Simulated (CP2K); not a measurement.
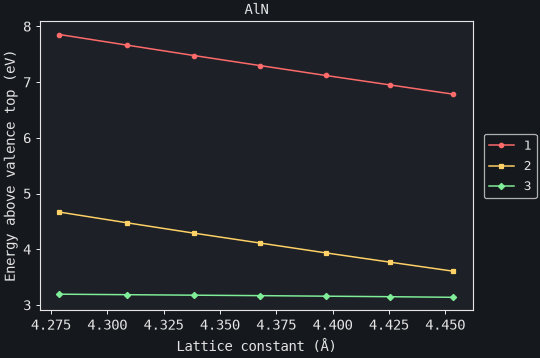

Lowest conduction level at each named k point, counted from the valence-band top at Γ. The curves are numbered.

System: zincblende AlN, space group F-43m (No. 216), 2 atoms in the primitive cell. The cell is scaled uniformly. Computed with CP2K 2026.2: PBEsol, POTENTIAL_UZH Al GTH-PBE-q3, N GTH-PBE-q5; TZVP-MOLOPT-PBE-GTH basis, no spin polarisation, no spin-orbit coupling, 10×10×10 k mesh, Fermi-Dirac smearing of 0.05 eV.

Which curve belongs to which k point: L, X and Γ?

Answer. 1 is L; 2 is Γ; 3 is X. X falls by 0.05 eV, Γ falls by 1.06 eV and L falls by 1.07 eV.

Which of these conduction levels is lowest, and does that change?

Answer. The lowest is the one at X, over the whole range, so among these points the gap stays indirect.

The potentials were made for another functional. The basis of atomic orbitals isn't converged, which shifts gaps and empty levels. LDA, GGA and most meta-GGA functionals understate gaps. The usual form of AlN is wurtzite.

Wall-clock times with 2 atoms in the input: PBEsol single point (6 runs), 43 to 68 s each on one thread of Arm Neoverse V1; PBEsol band structure, 48 s on one thread of Arm Neoverse V2. The times give a sense of scale, and aren't a controlled comparison. The hosts were shared with other jobs, which can slow a run.
